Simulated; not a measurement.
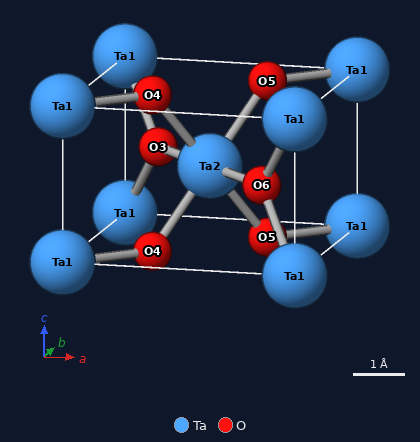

Figure 1. The input geometry of run A (ball-and-stick view of the cell of the calculation, seen slightly off an axis; atoms are numbered from 1 in the order of the input). An atom can appear more than once, as a periodic image.

## From TaO₂ to HfO₂

System: TaO₂ (6 atoms in the cell).
Method of run A: DFT r2SCAN, scalar-relativistic, plane waves, PAW, no spin polarisation.
System of run B: HfO₂ (P4₂/mnm, 6 atoms in the cell).

On run A: The structure was made by swapping elements on the sites of another compound; it need not be a known phase. On run B: The structure derives from a Materials Project entry. Text and figures count atoms from 1; the logs count them from 0 in places.

The input, run A:
```yaml
crystal:
  lattice:
    - [4.7874751559, 0.0, 0.0]
    - [0.0, 4.7874751559, 0.0]
    - [0.0, 0.0, 3.1865826244]
  atoms:
    - { symbol: Ta, position: [0.0, 0.0, 0.0] }
    - { symbol: Ta, position: [0.5, 0.5, 0.5] }
    - { symbol: O, position: [0.1949191829, 0.8050808171, 0.5] }
    - { symbol: O, position: [0.3050808171, 0.3050808171, 0.0] }
    - { symbol: O, position: [0.6949191829, 0.6949191829, 0.0] }
    - { symbol: O, position: [0.8050808171, 0.1949191829, 0.5] }
basis:
  ecutwfc: 500
kpoints:
  mp_grid: { grid: [4, 4, 6] }
hamiltonian:
  xc: r2scan
scf:
  occupations: { method: gaussian, width: 0.1 }
output:
  forces: true
  stress: true
  eigenvalues: true
```

Command:
```bash
dft run input.yaml --threads 2 --pin off --max-ram 5120MiB --backend cpu --events-out ev --progress --plain --runs-dir out
```

Hardware: 2 threads of AMD EPYC (Zen 5), 32 GiB of memory available, shared host.

Output, shortened to warnings, some set-up lines, iterations and results (run A):
```
Basis set: ecut = 500 eV, 1867 PW (Γ), exchange–correlation on 144×144×96 points (64 copies of the dense FFT grid, shifted against one another)
Symmetry: 16 space group operations
k-points: 24 of 96
Initial density: superposition of atomic densities (neutral atoms: chi_scale 0, normalization atom), corrected by the library's trained network
[...]
SCF iter   1: F=—  HF=-22168.709212 eV  |F-HF|=—  |Δ(HF+E_count)|=         —  Δρ=1.08e-2  dr2=7.20e-2  dr2_τ=3.11e-1  ethr=1.77e-3  ⟨swp⟩=5.6  Hψ=3148  notcnv=0
SCF iter   2: F=—  HF=-22168.811788 eV  |F-HF|=—  |Δ(HF+E_count)|=   1.03e-1  Δρ=3.04e-3  dr2=4.27e-3  dr2_τ=1.45e-3  ethr=1.44e-4  ⟨swp⟩=2.0  Hψ=1591  notcnv=0  defer=19
SCF iter   3: F=—  HF=-22168.811784 eV  |F-HF|=—  |Δ(HF+E_count)|=   3.79e-6  Δρ=1.34e-3  dr2=1.17e-3  dr2_τ=7.49e-5  ethr=8.54e-6  ⟨swp⟩=3.0  Hψ=1402  notcnv=0  defer=19
SCF iter   4: F=—  HF=-22168.811591 eV  |F-HF|=—  |Δ(HF+E_count)|=   1.93e-4  Δρ=4.13e-4  dr2=8.28e-5  dr2_τ=1.50e-5  ethr=2.33e-6  ⟨swp⟩=2.0  Hψ=1126  notcnv=0  defer=19
SCF iter   5: F=—  HF=-22168.811595 eV  |F-HF|=—  |Δ(HF+E_count)|=   4.30e-6  Δρ=1.40e-4  dr2=1.08e-5  dr2_τ=1.32e-6  ethr=1.66e-7  ⟨swp⟩=2.0  Hψ=1130  notcnv=0  defer=19
SCF iter   6: F=—  HF=-22168.811594 eV  |F-HF|=—  |Δ(HF+E_count)|=   1.28e-6  Δρ=3.27e-5  dr2=8.36e-7  dr2_τ=2.35e-8  ethr=2.15e-8  ⟨swp⟩=2.4  Hψ=1214  notcnv=0  defer=19
SCF iter   7: F=-22168.811594 eV  HF=-22168.811594 eV  |F-HF|=9.19e-9  |Δ(HF+E_count)|=   1.02e-7  Δρ=6.43e-6  dr2=2.56e-8  dr2_τ=1.59e-9  ethr=2.00e-10  ⟨swp⟩=9.4  Hψ=3502  …
SCF 1 converged in 7 iterations: F = -22168.811594 eV  dr2 = 2.56e-8
SCF converged after 7 iterations
Free energy (F): -22168.811594 eV
Harris-Foulkes:  -22168.811594 eV  (|F-HF|=9.19e-9)
Internal energy: -22168.789203 eV  (E = F + TS)
E sigma→0 (E₀):  -22168.800399 eV
Entropy (-TS):   -0.022391 eV (-3.732 meV/atom)
Fermi energy:    13.835358 eV
--- Per-component energies (eV) ---
  E_band       = -404.638024
  E_kinetic    = 1434.875697
  E_local      = -2859.647361  (includes V_loc(G=0)·N_el)
  E_nonlocal   = 216.696586
  E_hartree    = 1002.462923
  E_xc         = -700.197058
  E_vxc        = -862.547855  (∫ρ·V_xc dr)
  E_paw        = -17485.458055  (= ΣΔE_a)
  E_vpaw       = -387.766186  (= ΣTr[D̂ρ^β])
  E_aug_tail   = 0.004449  (compensation charges beyond the density's cutoff)
  E_vtau       = 48.821462  (kinetic-family band-sum trace: ∫τ·v_τ [+ j·A + Jᵃ·Aᵃ] dr)
  E_ewald      = -3775.886061
  E_core_change = -1.640324  (= ΣΔE_core)
  E_smearing   = -0.022391  (= −TS)
  E_closure    = 0.000000  (closes the sum)
  Σ components = -22168.811594   (vs F -22168.811594, Δ=0.00e0)
--- Forces (eV/Å), atoms counted from 1 ---
  atom   1  Ta     0.00000000    -0.00000000     0.00000000
  atom   2  Ta    -0.00000000     0.00000000     0.00000000
  atom   3  O      0.44094013    -0.44094013     0.00000000
  atom   4  O     -0.44094013    -0.44094013     0.00000000
  atom   5  O      0.44094013     0.44094013     0.00000000
  atom   6  O     -0.44094013     0.44094013     0.00000000
  max |Σ_I F_I| component: 1.11e-16 eV/Å
--- Stress (GPa, compression-positive) ---
       -3.826184       0.000000       0.000000
        0.000000      -3.826184       0.000000
        0.000000       0.000000     -17.065188
  P = ⅓ Tr σ = -8.2392 GPa (-82.392 kbar)
```

For run B the input was changed thus:
```diff
-    - [4.7874751559, 0.0, 0.0]
-    - [0.0, 4.7874751559, 0.0]
-    - [0.0, 0.0, 3.1865826244]
+    - [4.81353299, 0.0, 0.0]
+    - [0.0, 4.81353299, 0.0]
+    - [0.0, 0.0, 3.20541541]
-    - { symbol: Ta, position: [0.0, 0.0, 0.0] }
-    - { symbol: Ta, position: [0.5, 0.5, 0.5] }
-    - { symbol: O, position: [0.1949191829, 0.8050808171, 0.5] }
-    - { symbol: O, position: [0.3050808171, 0.3050808171, 0.0] }
-    - { symbol: O, position: [0.6949191829, 0.6949191829, 0.0] }
-    - { symbol: O, position: [0.8050808171, 0.1949191829, 0.5] }
+    - { symbol: Hf, position: [0.0, 0.0, 0.0] }
+    - { symbol: Hf, position: [0.5, 0.5, 0.5] }
+    - { symbol: O, position: [0.19495512, 0.80504488, 0.5] }
+    - { symbol: O, position: [0.30504488, 0.30504488, 0.0] }
+    - { symbol: O, position: [0.69495512, 0.69495512, 0.0] }
+    - { symbol: O, position: [0.80504488, 0.19495512, 0.5] }
```

How does run B compare with run A?

The total energies belong to different systems, so their difference says nothing on which is more stable or more accurate. A gap of 4.59 eV opens on the mesh, where run A has none. The pressure goes from −8.24 to 3.56 GPa. The largest force goes from 0.624 to 0.041 eV/Å. The volume per atom goes from 12.17 to 12.38 Å³. The SCF takes 8 iterations against 7. The plane waves at Γ go from 1867 to 1915.

Output, shortened to warnings, some set-up lines, iterations and results (run B):
```
Basis set: ecut = 500 eV, 1915 PW (Γ), exchange–correlation on 144×144×96 points (64 copies of the dense FFT grid, shifted against one another)
Symmetry: 16 space group operations
k-points: 24 of 96
Initial density: superposition of atomic densities (neutral atoms: chi_scale 0, normalization atom), corrected by the library's trained network
[...]
SCF iter   1: F=—  HF=-33752.547801 eV  |F-HF|=—  |Δ(HF+E_count)|=         —  Δρ=1.09e-2  dr2=7.54e-2  dr2_τ=4.10e-1  ethr=1.77e-3  ⟨swp⟩=5.3  Hψ=3623  notcnv=0
SCF iter   2: F=—  HF=-33752.610520 eV  |F-HF|=—  |Δ(HF+E_count)|=   6.27e-2  Δρ=5.41e-3  dr2=1.67e-2  dr2_τ=2.97e-3  ethr=9.92e-5  ⟨swp⟩=2.0  Hψ=2355  notcnv=0  defer=45
SCF iter   3: F=—  HF=-33752.609270 eV  |F-HF|=—  |Δ(HF+E_count)|=   1.25e-3  Δρ=3.45e-3  dr2=4.17e-3  dr2_τ=7.90e-4  ethr=2.20e-5  ⟨swp⟩=2.0  Hψ=1591  notcnv=0  defer=21
SCF iter   4: F=—  HF=-33752.609221 eV  |F-HF|=—  |Δ(HF+E_count)|=   4.95e-5  Δρ=8.52e-4  dr2=5.19e-4  dr2_τ=9.72e-5  ethr=5.49e-6  ⟨swp⟩=2.2  Hψ=1579  notcnv=0  defer=21
SCF iter   5: F=—  HF=-33752.609215 eV  |F-HF|=—  |Δ(HF+E_count)|=   6.14e-6  Δρ=2.17e-4  dr2=2.00e-5  dr2_τ=3.03e-6  ethr=6.83e-7  ⟨swp⟩=2.0  Hψ=1868  notcnv=0  defer=21
SCF iter   6: F=—  HF=-33752.609229 eV  |F-HF|=—  |Δ(HF+E_count)|=   1.43e-5  Δρ=6.45e-5  dr2=2.53e-6  dr2_τ=2.86e-7  ethr=2.63e-8  ⟨swp⟩=2.0  Hψ=1503  notcnv=0  defer=21
SCF iter   7: F=—  HF=-33752.609229 eV  |F-HF|=—  |Δ(HF+E_count)|=   2.30e-7  Δρ=1.65e-5  dr2=2.30e-7  dr2_τ=1.86e-8  ethr=3.33e-9  ⟨swp⟩=2.0  Hψ=1774  notcnv=0  defer=21
SCF iter   8: F=-33752.609229 eV  HF=-33752.609229 eV  |F-HF|=1.51e-9  |Δ(HF+E_count)|=   6.31e-9  Δρ=2.41e-6  dr2=5.50e-9  dr2_τ=3.57e-10  ethr=1.32e-10  ⟨swp⟩=8.1  Hψ=4327  …
SCF 1 converged in 8 iterations: F = -33752.609229 eV  dr2 = 5.50e-9
SCF converged after 8 iterations
Free energy (F): -33752.609229 eV
Harris-Foulkes:  -33752.609229 eV  (|F-HF|=1.51e-9)
Internal energy: -33752.609229 eV  (E = F + TS)
E sigma→0 (E₀):  -33752.609229 eV
Fermi energy:    14.556702 eV
--- Per-component energies (eV) ---
  E_band       = -159.840571
  E_kinetic    = 1549.584289
  E_local      = -12945.935748  (includes V_loc(G=0)·N_el)
  E_nonlocal   = -2303.523375
  E_hartree    = 5899.563564
  E_xc         = -861.467055
  E_vxc        = -1010.401502  (∫ρ·V_xc dr)
  E_paw        = -14545.061121  (= ΣΔE_a)
  E_vpaw       = 2695.522114  (= ΣTr[D̂ρ^β])
  E_aug_tail   = 0.004133  (compensation charges beyond the density's cutoff)
  E_vtau       = 55.778673  (kinetic-family band-sum trace: ∫τ·v_τ [+ j·A + Jᵃ·Aᵃ] dr)
  E_ewald      = -10546.289195
  E_core_change = 0.515280  (= ΣΔE_core)
  E_smearing   = -0.000000  (= −TS)
  E_closure    = -0.000000  (closes the sum)
  Σ components = -33752.609229   (vs F -33752.609229, Δ=0.00e0)
--- Forces (eV/Å), atoms counted from 1 ---
  atom   1  Hf     0.00000000    -0.00000000     0.00000000
  atom   2  Hf     0.00000000     0.00000000     0.00000000
  atom   3  O      0.02923965    -0.02923965     0.00000000
  atom   4  O     -0.02923965    -0.02923965     0.00000000
  atom   5  O      0.02923965     0.02923965     0.00000000
  atom   6  O     -0.02923965     0.02923965     0.00000000
  max |Σ_I F_I| component: 1.04e-17 eV/Å
--- Stress (GPa, compression-positive) ---
        3.297967       0.000000       0.000000
        0.000000       3.297967       0.000000
        0.000000       0.000000       4.098086
  P = ⅓ Tr σ = 3.5647 GPa (35.647 kbar)
```

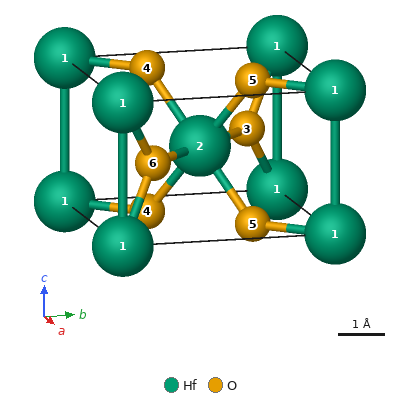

Figure 2. The input structure of run B (ball-and-stick view of the cell of the calculation, seen slightly off an axis; atoms are numbered from 1 in the order of the input). An atom can appear more than once, as a periodic image.

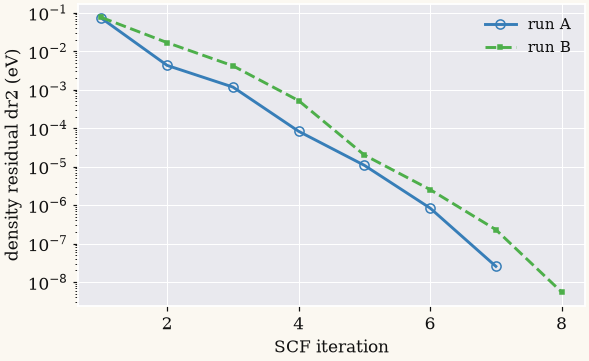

Figure 3. Convergence of the two runs: density residual dr2 against the SCF iteration. Run A takes 7 iterations in all, and run B takes 8.

The two runs side by side:

| quantity | run A | run B |
| --- | --- | --- |
| outcome | converged | converged |
| free energy per atom (eV) | −3694.8019 | −5625.4349 |
| energy per atom, smearing taken to zero (eV) | −3694.8001 | −5625.4349 |
| gap on the mesh (eV) | 0.00 | 4.59 |
| pressure (GPa) | −8.24 | 3.56 |
| volume per atom (Å³) | 12.17 | 12.38 |
| largest force (eV/Å) | 0.624 | 0.041 |
| SCF iterations | 7 | 8 |
| irreducible k-points | 24 | 24 |
| plane waves at Γ | 1867 | 1915 |
| wall time (shared host) | 1.3 s | 1.7 s |

For run A: Spin–orbit coupling is left out, which matters for Ta. For run B: Spin–orbit coupling is left out, which matters for Hf.
